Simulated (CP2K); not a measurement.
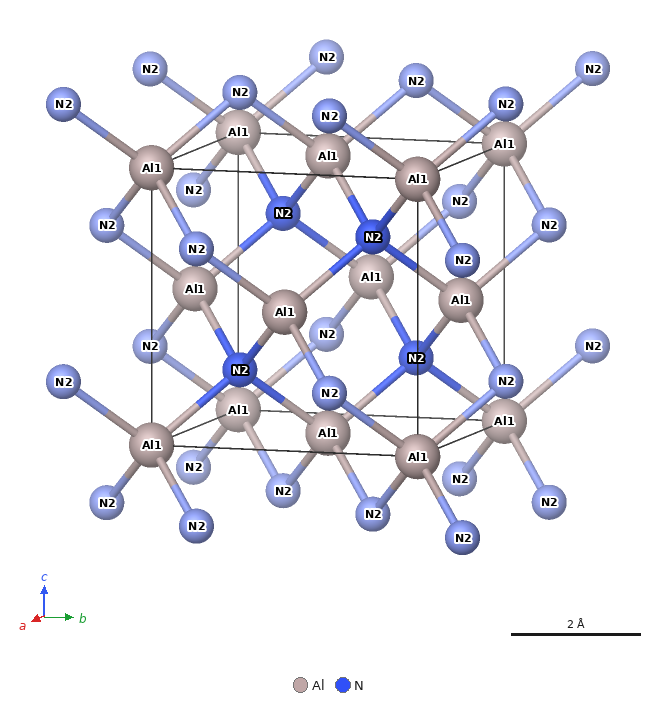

*The starting structure (ball-and-stick view of the cell 4 times as large as that of the calculation, set on its symmetry axes, seen slightly off an axis; neighbours outside the cell are drawn fainter; atoms are numbered from 1 in the order of the input).*

Near neighbours in the crystal (not all of them lie inside the picture): Al has 4 N at 1.89 Å; N has 4 Al at 1.89 Å.

## Geometry relaxation, with input and output: AlN (part 1 of 3)

The run: geometry relaxation of AlN (F-43m, 2 atoms in the cell). Method and program: DFT, PBE, Gaussian and plane waves, basis DZVP-MOLOPT-SR-GTH, GTH potentials (CP2K 2026.2).

The structure derives from a Materials Project entry. The geometry comes from this level: r2SCAN.

Log:
```
CP2K| version string:                                       CP2K version 2026.2
 CP2K|            td4 dftd4_v4_2 s_dftd3 mctc-lib tblite sirius libvori libbqb l
 CP2K|            libvdwxc hdf5 trexio greenx
 CP2K| Input file name                                                   run.inp

 GLOBAL| Force Environment number                                              1
 GLOBAL| Cholesky decomposition library                                ScaLAPACK
 GLOBAL| Direct generalized diagonalization requested                          F
 GLOBAL| Matrix multiplication library                                 ScaLAPACK

 GENERATE|  Preliminary Number of Bonds generated:                             0
 GENERATE|  Achieved consistency in connectivity generation.

 *******************************************************************************
 *******************************************************************************
 **                                                                           **
 **     #####                         ##              ##                      **
 **    ##   ##            ##          ##              ##                      **
 **   ##     ##                       ##            ######                    **
 **   ##     ##  ##   ##  ##   #####  ##  ##   ####   ##    #####    #####    **
 **   ##     ##  ##   ##  ##  ##      ## ##   ##      ##   ##   ##  ##   ##   **
 **   ##  ## ##  ##   ##  ##  ##      ####     ###    ##   ######   ######    **
 **    ##  ###   ##   ##  ##  ##      ## ##      ##   ##   ##       ##        **
 **     #######   #####   ##   #####  ##  ##  ####    ##    #####   ##        **
 **           ##                                                    ##        **
 **                                                                           **
 **                                                ... make the atoms dance   **
 **                                                                           **
 **                      J. Chem. Phys. 152, 194103 (2020)                    **
 **                                                                           **
 *******************************************************************************

 TOTAL NUMBERS AND MAXIMUM NUMBERS

  Total number of            - Atomic kinds:                                   2
                             - Atoms:                                          2
                             - Shell sets:                                     2
                             - Shells:                                        10
                             - Primitive Cartesian functions:                  9
                             - Cartesian basis functions:                     28
                             - Spherical basis functions:                     26

  Maximum angular momentum of- Orbital basis functions:                        2
                             - Local part of the GTH pseudopotential:          2
                             - Non-local part of the GTH pseudopotential:      2

 SCF PARAMETERS         Density guess:                                    ATOMIC
                        --------------------------------------------------------
                        max_scf:                                              80
                        max_scf_history:                                       0
                        max_diis:                                              4
                        --------------------------------------------------------
                        eps_scf:                                        1.00E-06
                        eps_scf_history:                                0.00E+00
                        eps_diis:                                       1.00E-01
                        eps_eigval:                                     1.00E-05
                        --------------------------------------------------------
                        level_shift [a.u.]:                             0.000000
                        added MOs                                         8    0
                        --------------------------------------------------------
                        Mixing method:                            BROYDEN_MIXING
                                                charge density mixing in g-space
                        --------------------------------------------------------
                        Smear method:                                FERMI_DIRAC
                        Electronic temperature [K]:                        232.0
                        Electronic temperature [a.u.]:                  7.35E-04
                        Accuracy threshold:                             1.00E-10
                        --------------------------------------------------------
                        No outer SCF

 CELL_OPT| Pressure tolerance [bar]:                                       300.0
 CELL_OPT| Keep volume of cell:                                               NO
 CELL_OPT| Keep angles between the cell vectors:                              NO
 CELL_OPT| Keep cell symmetry:                                                NO
 CELL_OPT| Constraint:                                                      NONE

 BFGS| Use rational function optimization for step estimation:                NO
 BFGS| Use model Hessian for initial guess:                                   NO
 BFGS| Restart Hessian:                                                       NO
 BFGS| Trust radius:                                                       0.472

 -------------------------------------------------------------------------------
 ----                   SPACE GROUP SYMMETRY INFORMATION                    ----
 -------------------------------------------------------------------------------
 SPGR| SPACE GROUP NUMBER:                                                   216
 SPGR| INTERNATIONAL SYMBOL:                                               F-43m
 SPGR| POINT GROUP SYMBOL:                                                  -43m
 SPGR| SCHOENFLIES SYMBOL:                                                  Td^2
 SPGR| NUMBER OF SYMMETRY OPERATIONS:                                         24
 SPGR| NUMBER OF UNIQUE ROTATIONS:                                            24
 SPGR| NUMBER OF REDUCED SYMMETRY OPERATIONS:                                 24
 SPGR| NUMBER OF PARTICLES AND SYMMETRIZED PARTICLES:                  2       2
 SPGR| NUMBER OF ATOMS AND SYMMETRIZED ATOMS:                          2       2
 SPGR| NUMBER OF SHELLS AND SYMMETRIZED SHELLS:                        0       0

 *******************************************************************************
 ***                     STARTING   CELL   OPTIMIZATION                      ***
 ***                                   BFGS                                  ***
 *******************************************************************************

 CELL| Volume [angstrom^3]:                                            20.859825
 CELL| Vector a [angstrom]:       3.090     0.000     0.000   |a| =     3.089882
 CELL| Vector b [angstrom]:       1.545     2.676     0.000   |b| =     3.089882
 CELL| Vector c [angstrom]:       1.545     0.892     2.523   |c| =     3.089882
 CELL| Angle (b,c), alpha [degree]:                                    60.000000
 CELL| Angle (a,c), beta  [degree]:                                    60.000000
 CELL| Angle (a,b), gamma [degree]:                                    60.000000
 CELL| Numerically orthorhombic:                                              NO
 CELL| Periodicity                                                           XYZ

 Extrapolation method: initial_guess

 Number of electrons:                                                          8
 Number of occupied orbitals:                                                  4
 Number of molecular orbitals:                                                12

 Number of orbital functions:                                                 26
 Number of independent orbital functions:                                     26

 SCF WAVEFUNCTION OPTIMIZATION

  ------------------------------------------------------------------------------
     1 NoMix/Diag. 0.30E+00    5.2     1.62679062       -12.2549646446 -1.23E+01
     2 Broy./Diag. 0.30E+00    5.1     0.26607710       -10.7284976352  1.53E+00
     3 Broy./Diag. 0.30E+00    5.9     0.09948596       -11.8952323685 -1.17E+00
     4 Broy./Diag. 0.30E+00    5.3     0.00555943       -12.1398253625 -2.45E-01
     5 Broy./Diag. 0.30E+00    6.3     0.00231499       -12.1131330370  2.67E-02
     6 Broy./Diag. 0.30E+00    4.9     0.00048492       -12.1218686088 -8.74E-03
     7 Broy./Diag. 0.30E+00    4.9     0.00021587       -12.1240570810 -2.19E-03
     8 Broy./Diag. 0.30E+00    5.1     0.00000940       -12.1231601879  8.97E-04
     9 Broy./Diag. 0.30E+00    5.8     0.00000913       -12.1231611300 -9.42E-07
    10 Broy./Diag. 0.30E+00    4.8     0.00000003       -12.1231559961  5.13E-06

  *** SCF run converged in    10 steps ***

  Electronic density on regular grids:         -7.9999999996        0.0000000004
  Core density on regular grids:                7.9999999990       -0.0000000010
  Total charge density on r-space grids:       -0.0000000006
  Total charge density g-space grids:          -0.0000000006

  Overlap energy of the core charge distribution:               0.00000000030282
  Self energy of the core charge distribution:                -30.49251467522296
  Core Hamiltonian energy:                                      8.68871409615047
  Hartree energy:                                              13.13835571641426
  Exchange-correlation energy:                                 -3.45771113373215
  Electronic entropic energy:                                  -0.00000000000000
  Fermi energy:                                                 0.28888680785536

  Total energy:                                               -12.12315599608756
  Total energy (extrapolated to T->0):                        -12.12315599608756

 ENERGY| Total FORCE_EVAL ( QS ) energy [hartree]            -12.123156329585182

 FORCES| Atomic forces [hartree/bohr]
 FORCES|   Atom     x               y               z               |f|
 FORCES|      1 -1.16442618E-08 -8.48433437E-09 -6.19181635E-08   6.35722560E-08
 FORCES|      2 -1.52373892E-08 -7.77592686E-09  5.09886350E-08   5.37818182E-08
 FORCES| Sum    -2.68816510E-08 -1.62602612E-08 -1.09295285E-08
 FORCES| Total atomic force                                       3.32637017E-08

 STRESS| Analytical stress tensor [bar]
 STRESS|                        x                   y                   z
 STRESS|      x        4.01700492468E+04   6.76045349128E+00   4.78036232534E+00
 STRESS|      y        6.76045349128E+00   4.01622523758E+04   2.87148361850E+00
 STRESS|      z        4.78036232534E+00   2.87148361850E+00   4.01585677032E+04
 STRESS| 1/3 Trace                                             4.01636231086E+04
 STRESS| Determinant                                           6.47886035400E+13

 STRESS| Eigenvectors and eigenvalues of the analytical stress tensor [bar]
 STRESS|                        1                   2                   3
 STRESS| Eigenvalues   4.01567545816E+04   4.01583519623E+04   4.01757627818E+04
 STRESS|      x          -0.238197135782     -0.515961874123      0.822827727387
 STRESS|      y          -0.203140894697      0.854941725193      0.477292806802
 STRESS|      z           0.949734647892      0.053460181214      0.308457626941

 SPGR STRESS| Symmetrized stress tensor [GPa]
 SPGR STRESS|                        x                   y                   z
 SPGR STRESS|      x        4.01636230175E+00   7.50464841682E-09   5.30658771645E-09
 SPGR STRESS|      y        7.50464842283E-09   4.01636232158E+00   4.98411309774E-17
 SPGR STRESS|      z        5.30658769881E-09   1.66137103258E-17   4.01636230925E+00
 SPGR STRESS| 1/3 Trace                                             4.01636231086E+00
 SPGR STRESS| Determinant                                           6.47886080044E+01

 SPGR STRESS| Eigenvectors and eigenvalues of the symmetrized stress tensor [GPa]
 SPGR STRESS|                        1                   2                   3
 SPGR STRESS| Eigenvalues   4.01636229712E+00   4.01636231115E+00   4.01636232430E+00
 SPGR STRESS|      x           0.881892815404      0.327958492382      0.338686122262
 SPGR STRESS|      y          -0.270650583935     -0.236032301148      0.933293637732
 SPGR STRESS|      z          -0.386022439185      0.914730550539      0.119393033117

 OPT| **************************************************************************
 OPT| Step number                                                              0
 OPT| Optimization method                                                   BFGS
 OPT| Total energy [hartree]                                      -12.1231563296
 OPT| Internal pressure [bar]                                   40163.6231085804
 OPT| Used time [s]                                                       61.616
 OPT| **************************************************************************
 OPT| Estimated peak process memory [MiB]                                    271

 --------------------------
 OPTIMIZATION STEP:      1
 --------------------------

 CELL| Volume [angstrom^3]:                                            20.904927
 CELL| Vector a [angstrom]:       3.092     0.000     0.000   |a| =     3.091624
 CELL| Vector b [angstrom]:       1.545     2.678     0.000   |b| =     3.091624
 CELL| Vector c [angstrom]:       1.545     0.892     2.525   |c| =     3.091624
 CELL| Angle (b,c), alpha [degree]:                                    60.024844
 CELL| Angle (a,c), beta  [degree]:                                    60.018635
 CELL| Angle (a,b), gamma [degree]:                                    60.018635
 CELL| Numerically orthorhombic:                                              NO
 CELL| Periodicity                                                           XYZ

 Extrapolation method: initial_guess

 Number of electrons:                                                          8
 Number of occupied orbitals:                                                  4
 Number of molecular orbitals:                                                12

 Number of orbital functions:                                                 26
 Number of independent orbital functions:                                     26

 SCF WAVEFUNCTION OPTIMIZATION
```

Timing: the PBE relaxation behind this (2 atoms in its input) took 5.4 min (wall time) on 2 threads of AMD EPYC (Zen 3). Launch command: `cp2k.psmp -i run.inp`. The host was shared with other jobs, which can slow a run.
